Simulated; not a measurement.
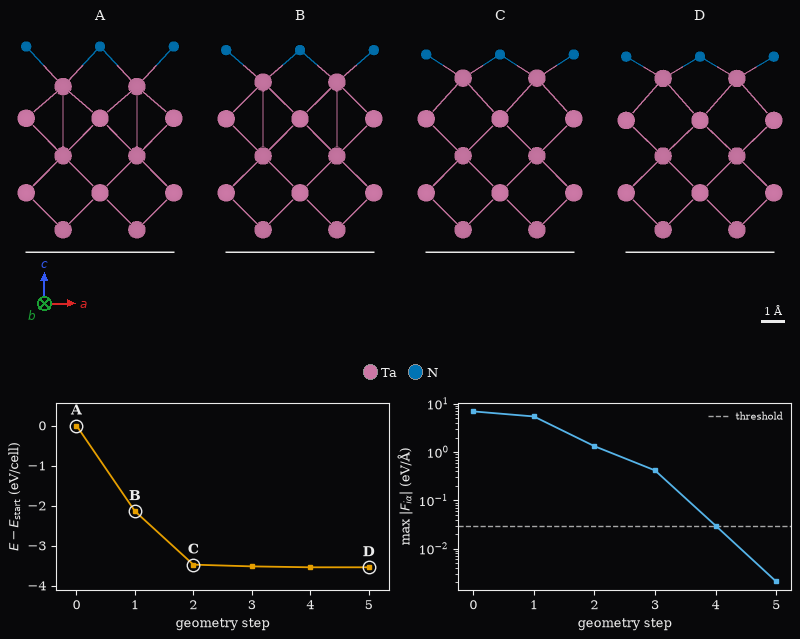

Frames of a constrained relaxation of a slab of composition Ta₅N (cut from the Im-3m phase), marked on the history of the run. A ball-and-stick model of the 2 × 2 repeat of the cell, outlined in the plane, without the vacuum, seen along the b axis.

Case: N put at a bridge Ta-Ta site. The slab is the (1 0 0) face of Ta with N on it. 2 atoms are held fixed.

Method: DFT PBEsol, scalar-relativistic, plane waves, PAW.

The input:
```yaml
crystal:
  lattice:
    - [3.2805195246, 0.0, 0.0]
    - [0.0, 3.2805195246, 0.0]
    - [0.0, 0.0, 25.5610390493]
  atoms:
    - { symbol: Ta, position: [0.5, 0.5, 0.3325373427] }
    - { symbol: Ta, position: [0.0, 0.0, 0.3967076512] }
    - { symbol: Ta, position: [0.5, 0.5, 0.4611411122] }
    - { symbol: Ta, position: [0.0, 0.0, 0.5263369554] }
    - { symbol: Ta, position: [0.5, 0.5, 0.5815099114] }
    - { symbol: "N", position: [0.0, 0.5, 0.6511471432] }
basis:
  ecutwfc: 420
kpoints:
  mp_grid: { grid: [9, 9, 1] }
hamiltonian:
  xc: pbesol
scf:
  occupations: { method: gaussian, width: 0.1 }
output:
  forces: true
  eigenvalues: true
  write_density: true
  write_potential: true
  elf: true
  volumetric_format: npy
relax:
  adjacent_minimum: "off"
  f_tol: 0.03
  max_steps: 70
  constraints: [{ sites: [0, 1] }]
efield:
  axis: 3
  dipole_correction: true
  ramp_width: 0.04
```

Command:
```bash
dft run input.yaml --threads 1 --pin off --max-ram 2560MiB --backend cpu --events-out ev --progress --plain --runs-dir out
```

Describe the path.

The energy falls by 3.542 eV per cell of the calculation in 5 geometry steps. The largest force component left free by the constraints goes from 6.9 to 0.0021 eV/Å. The largest move is that of N6, 0.45 Å along the normal (−c). By element the largest moves are N 0.45 Å, Ta 0.36 Å. The cell doesn't change. Among the contacts that change: Ta5–N6 2.421 → 1.906 Å, Ta3–Ta5 3.077 → 3.447 Å, Ta4–Ta5 2.715 → 2.976 Å, Ta2–Ta4 3.313 → 3.219 Å. Bond angles that change, for instance: Ta5–N6–Ta5 85.3° → 118.8°, N6–Ta5–N6 85.3° → 118.8°, Ta4–Ta5–Ta4 117.4° → 102.4°. From step 0 to 1: Ta5 moves most (0.20 Å), energy −2.140 eV per cell of the calculation. From step 1 to 2: N6 moves most (0.19 Å), energy −1.336 eV per cell of the calculation. From step 2 to 5: N6 moves most (0.09 Å), energy −66.1 meV per cell of the calculation.

Limits of the set-up: the periodic images lie only 3.3 Å apart, so the values are limited by the cell's size.

Time and hardware: the PBEsol relaxation behind this (6 atoms in its input) needed 2.9 min on one thread of Arm Neoverse V2, with a peak memory of 0.56 GiB. The host was shared, and the program was a development build.
